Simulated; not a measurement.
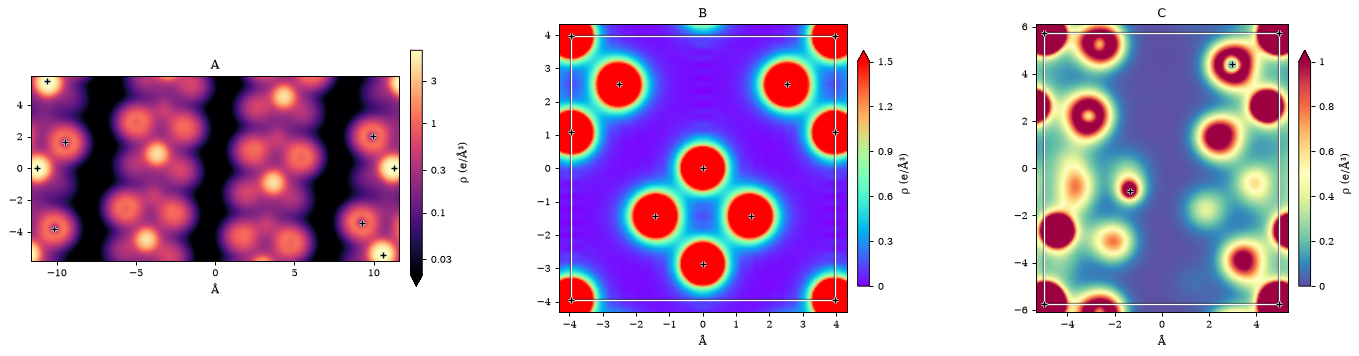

The valence charge density (pseudo) of 3 systems, each on a plane through atoms (crosses mark nuclei in the plane).

Computed with DFT PBE, scalar-relativistic, plane waves, PAW.

System 1: ZnO, the (001) plane of the calculation cell. Space group P4₂/mnm; a cell that goes back to a database of computed crystals (as listed there, or changed since), not necessarily the ambient phase.

```yaml
crystal:
  lattice:
    - [5.60847, 5.60847, 0.00000]
    - [5.60847, -5.60847, 0.00000]
    - [-5.60847, 0.00000, -6.55824]
  atoms:
    - { symbol: Zn, position: [0.30668, 0.12500, 0.25000] }
    - { symbol: Zn, position: [0.05668, 0.87500, 0.75000] }
    - { symbol: Zn, position: [0.80668, 0.62500, 0.25000] }
    - { symbol: Zn, position: [0.55668, 0.37500, 0.75000] }
    - { symbol: Zn, position: [0.94332, 0.12500, 0.25000] }
    - { symbol: Zn, position: [0.69332, 0.87500, 0.75000] }
    - { symbol: Zn, position: [0.44332, 0.62500, 0.25000] }
    - { symbol: Zn, position: [0.19332, 0.37500, 0.75000] }
    - { symbol: Zn, position: [0.75000, 0.43168, 0.50000] }
    - { symbol: Zn, position: [0.50000, 0.18168, 0.00000] }
    - { symbol: Zn, position: [0.25000, 0.93168, 0.50000] }
    - { symbol: Zn, position: [0.00000, 0.68168, 0.00000] }
    - { symbol: Zn, position: [0.75000, 0.06832, 0.50000] }
    - { symbol: Zn, position: [0.50000, 0.81832, 0.00000] }
    - { symbol: Zn, position: [0.25000, 0.56832, 0.50000] }
    - { symbol: Zn, position: [0.00000, 0.31832, 0.00000] }
    - { symbol: O, position: [0.62500, 0.44343, 0.25000] }
    - { symbol: O, position: [0.37500, 0.19343, 0.75000] }
    - { symbol: O, position: [0.12500, 0.94343, 0.25000] }
    - { symbol: O, position: [0.87500, 0.69343, 0.75000] }
    - { symbol: O, position: [0.62500, 0.80657, 0.25000] }
    - { symbol: O, position: [0.37500, 0.55657, 0.75000] }
    - { symbol: O, position: [0.12500, 0.30657, 0.25000] }
    - { symbol: O, position: [0.87500, 0.05657, 0.75000] }
    - { symbol: O, position: [0.93157, 0.25000, 0.50000] }
    - { symbol: O, position: [0.68157, 0.00000, 0.00000] }
    - { symbol: O, position: [0.43157, 0.75000, 0.50000] }
    - { symbol: O, position: [0.18157, 0.50000, 0.00000] }
    - { symbol: O, position: [0.56843, 0.25000, 0.50000] }
    - { symbol: O, position: [0.31843, 0.00000, 0.00000] }
    - { symbol: O, position: [0.06843, 0.75000, 0.50000] }
    - { symbol: O, position: [0.81843, 0.50000, 0.00000] }
```

System 2: MoS2, the (111) plane of the conventional cell. Space group R3m; a cell that goes back to a database of computed crystals (as listed there, or changed since), not necessarily the ambient phase; computed without spin polarisation.

```
CELL_PARAMETERS angstrom
3.18518 0.00000 0.00000
-1.59259 2.75844 0.00000
0.00000 0.00000 22.31499
ATOMIC_POSITIONS crystal
Mo 0.66667 0.33333 0.33311
Mo 0.33333 0.66667 0.66644
Mo 0.00000 0.00000 0.99978
S 0.33333 0.66667 0.06980
S 0.00000 0.00000 0.40313
S 0.66667 0.33333 0.73647
S 0.00000 0.00000 0.26309
S 0.66667 0.33333 0.59642
S 0.33333 0.66667 0.92976
```

System 3: Mo13HS26 (cell charge −1, with a compensating background) (cell with a defect), the (101) plane of the calculation cell. Computed without spin polarisation.

```yaml
crystal:
  lattice:
    - [-6.37035, -1.83896, 7.43833]
    - [4.77776, -4.59741, 7.43833]
    - [1.59259, 6.43637, 7.43833]
  atoms:
    - { symbol: Mo, position: [0.69039, 0.23092, 0.07769] }
    - { symbol: Mo, position: [0.99917, 0.99931, 0.00026] }
    - { symbol: Mo, position: [0.38396, 0.46260, 0.15540] }
    - { symbol: Mo, position: [0.76409, 0.92077, 0.30036] }
    - { symbol: Mo, position: [0.46215, 0.15476, 0.38453] }
    - { symbol: Mo, position: [0.84598, 0.62166, 0.54511] }
    - { symbol: Mo, position: [0.92307, 0.30751, 0.77145] }
    - { symbol: Mo, position: [0.07533, 0.69446, 0.23129] }
    - { symbol: Mo, position: [0.15342, 0.38668, 0.46418] }
    - { symbol: Mo, position: [0.54475, 0.84773, 0.62031] }
    - { symbol: Mo, position: [0.23180, 0.07762, 0.69465] }
    - { symbol: Mo, position: [0.61551, 0.53924, 0.85004] }
    - { symbol: Mo, position: [0.30683, 0.76964, 0.92549] }
    - { symbol: S, position: [0.09758, 0.63696, 0.48061] }
    - { symbol: S, position: [0.40368, 0.40383, 0.40448] }
    - { symbol: S, position: [0.79429, 0.86384, 0.59095] }
    - { symbol: S, position: [0.17238, 0.32722, 0.71377] }
    - { symbol: S, position: [0.86548, 0.55581, 0.79443] }
    - { symbol: S, position: [0.24818, 0.01890, 0.94502] }
    - { symbol: S, position: [0.32473, 0.71208, 0.17504] }
    - { symbol: S, position: [0.48064, 0.09948, 0.63491] }
    - { symbol: S, position: [0.55627, 0.78790, 0.87160] }
    - { symbol: S, position: [0.94031, 0.24789, 0.02137] }
    - { symbol: S, position: [0.63383, 0.47917, 0.09973] }
    - { symbol: S, position: [0.01175, 0.94252, 0.25264] }
    - { symbol: S, position: [0.71253, 0.16699, 0.32764] }
    - { symbol: S, position: [0.95368, 0.49729, 0.34522] }
    - { symbol: S, position: [0.26176, 0.26519, 0.26608] }
    - { symbol: S, position: [0.64814, 0.72487, 0.42333] }
    - { symbol: S, position: [0.03389, 0.18753, 0.57243] }
    - { symbol: S, position: [0.72587, 0.42159, 0.64914] }
    - { symbol: S, position: [0.11086, 0.87935, 0.80125] }
    - { symbol: S, position: [0.18568, 0.57157, 0.03425] }
    - { symbol: S, position: [0.34356, 0.95536, 0.49739] }
    - { symbol: S, position: [0.42001, 0.65109, 0.72544] }
    - { symbol: S, position: [0.80104, 0.11024, 0.87863] }
    - { symbol: S, position: [0.49284, 0.34241, 0.95611] }
    - { symbol: S, position: [0.87938, 0.79966, 0.10597] }
    - { symbol: S, position: [0.56575, 0.03495, 0.18455] }
    - { symbol: H, position: [0.80190, 0.82395, 0.74108] }
```

> Match each panel to its system.

Panel A is system 2, MoS2: the plane holds Mo and S. Mo–S (2.41 Å): ρ at the midpoint is about 0.6 e/Å³. Panel B is system 1, ZnO: the plane holds Zn and O. Zn–O (2.04 Å): ρ at the midpoint is about 0.52 e/Å³. Panel C is system 3, Mo13HS26: the plane holds Mo, S and H. Mo–S (2.41 Å): ρ is about 0.6 e/Å³ halfway.

Wall-clock times: PBE single point (32 atoms), 5.8 s on 4 threads of Intel Xeon Platinum 8259CL (Skylake/Cascade Lake); PBE relaxation (40 atoms), 57 s on 4 threads of AMD EPYC 9R45 (Zen 5); PBE cell relaxation (3 atoms), 4.6 min on one thread of Intel Xeon Platinum 8488C (Sapphire Rapids). Launch command of the longest: `dft run input.yaml --threads 1 --pin off --max-ram 2560MiB --backend cpu --events-out ev --progress --plain --runs-dir out`. This isn't a like-for-like benchmark. The hosts were shared, and the program was a development build.
